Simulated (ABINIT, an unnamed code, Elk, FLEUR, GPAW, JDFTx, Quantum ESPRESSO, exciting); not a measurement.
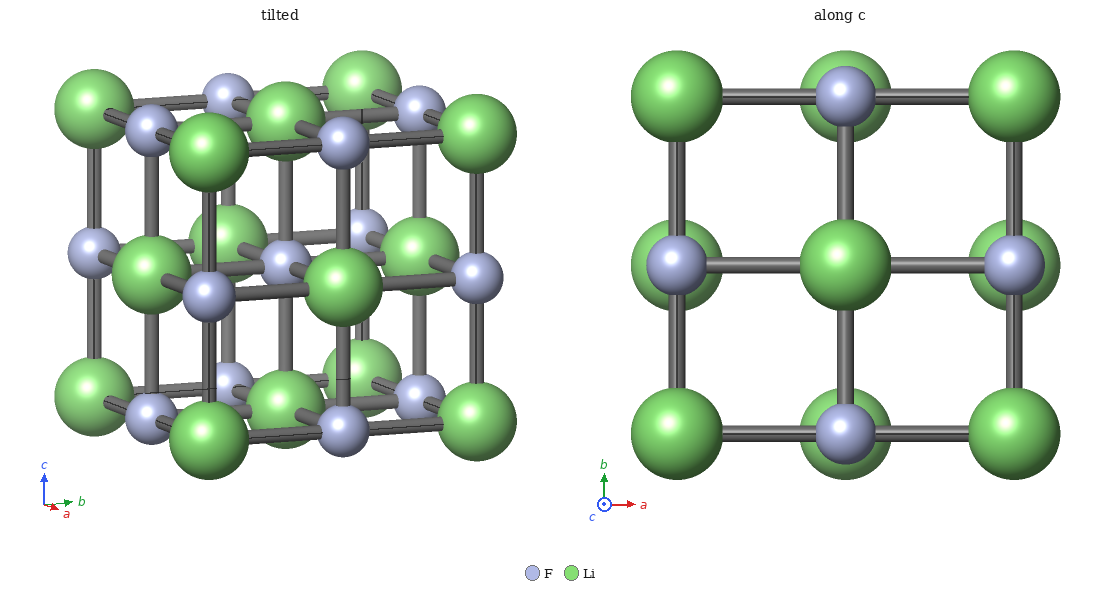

LiF, rock salt (NaCl type), space group Fm-3m (No. 225), a = 4.028 Å, b = 4.028 Å, c = 4.028 Å, α = 90.00°, β = 90.00°, γ = 90.00°. The figure gives a ball-and-stick picture of the atoms, viewed slightly off an axis and along the c axis. The conventional unit cell is drawn as a box. The cell is a structure as deposited in the Crystallography Open Database.

One fixed geometry in nine programs or potential sets. Alike in all runs: functional PBE; k mesh 11 × 11 × 11 on the run's cell of 2 atoms; occupations fermi-dirac, width 0.05 eV; no spin polarisation; no spin-orbit coupling. A dash marks a pressure that wasn't computed or isn't reliable.

| program | gap (eV) | pressure (GPa) |
| --- | --- | --- |
| unnamed code (unnamed-code PAW soft_1) | 9.09 | 2.1 |
| JDFTx (PseudoDojo 0.5 standard with smoothed tails) | ? | ? |
| GPAW (PAW data 1.2.1) | 9.07 | 2.0 |
| ABINIT (JTH PAW PBE v2.0) | 9.06 | 1.8 |
| JDFTx (PseudoDojo 0.5 standard) | 9.11 | 1.7 |
| FLEUR (all-electron) | 9.05 | - |
| Quantum ESPRESSO (SSSP 1.3 efficiency) | 9.07 | 2.0 |
| Elk (all-electron) | 9.07 | - |
| exciting (all-electron) | 9.10 | - |

> Estimate the row of JDFTx (PseudoDojo 0.5 standard with smoothed tails).

A gap of 9.11 eV and a pressure of 1.8 GPa. The other rows span 9.05 to 9.11 eV and 1.7 to 2.1 GPa.

> Is this cell larger or smaller than the equilibrium cell of this functional?

Smaller: all pressures given are positive (1.7 to 2.1 GPa), so its volume would grow.

Gaps are the least found on the k-mesh, which misses some points of high symmetry; where the band edges lie there, the true gap is smaller, at times by an eV. Plane-wave pressures hold the error of each finite cutoff.

Notes on single rows: unnamed code (unnamed-code PAW soft_1): the pressure holds a Pulay correction of +0.4 GPa for the finite cutoff; GPAW (PAW data 1.2.1): the data sets keep Ga 3d, Li 1s and Be 1s frozen, and some such compounds lay over 1.5 % in volume off other programs.

Caveat: semilocal functionals give gaps below the measured ones.

Run times (inputs of 2 atoms): PBE single point in the unnamed code, 0.66 s on one thread. Each time covers all that its run computed. The hosts were shared with other jobs. The unnamed code was a development build. The version of Quantum ESPRESSO was 7.5.
